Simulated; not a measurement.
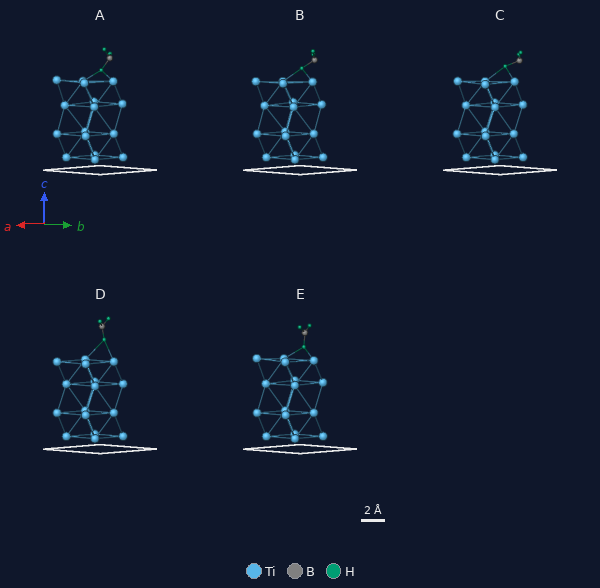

5 geometries from one constrained relaxation of a slab of composition Ti$_{16}$BH$_{3}$ (cut from the P6_3/mmc phase), in shuffled order. Style: ball-and-stick. Shown: the cell of the calculation, outlined in the plane, without the vacuum (origin shifted), from a free direction.

Case: 1 BH3 a cell, inverted, over a hollow Ti-Ti-Ti site. The slab is the (0 0 1) face of Ti with BH3 on it. 8 atoms are held fixed.

The calculation used DFT PBE+D3(BJ), scalar-relativistic, plane waves, PAW. Settings: plane-wave cutoff 420 eV; k-point mesh 4 × 4 × 1; occupations gaussian; smearing width 0.1 eV; no spin polarisation; dipole correction; atoms relaxed in a fixed cell; force threshold 0.04 eV/Å; at most 100 steps.

### Put them in the order of the run, from the start to the converged end.

D, E, A, B, C. They are steps 0, 4, 8, 12, 16, at +2.726 eV per cell of the calculation, +1.491 eV per cell of the calculation, +0.603 eV per cell of the calculation, +0.119 eV per cell of the calculation relative to the last. The largest move is that of an H atom, 2.06 Å at 63° to the normal (−c side). Largest moves by element: H 2.06 Å, B 1.94 Å, Ti 0.15 Å. The lattice vectors keep their values. Near-neighbour distances that change, for instance: H–Ti 3.582 → 2.066 Å, B–Ti 3.392 → 2.177 Å, B–Ti 3.458 → 2.312 Å, H–Ti 2.424 → 2.020 Å. New near contacts form, among them: H–Ti (3.58 → 2.07 Å). Among the angles between lasting bonds that change: H–B–H 117.1° → 99.0°, H–B–H 117.1° → 105.9°. Over 16 geometry steps the energy falls by 2.726 eV per cell of the calculation. Largest force component left free by the constraints: 1.8 eV/Å at the start, 0.035 eV/Å at the end.

Limits of the set-up: the periodic images lie only 5.8 Å apart, so the values are limited by the cell's size.

The PBE+D3(BJ) relaxation behind this (20 atoms in its input) took 9.2 min of wall time on 4 threads of Arm Neoverse V2, with a peak memory of 2.2 GiB. Launch command: `dft run input.yaml --threads 4 --pin off --max-ram 10240MiB --backend cpu --events-out ev --progress --plain --runs-dir out`. The host was shared with other jobs. The program was a development build.
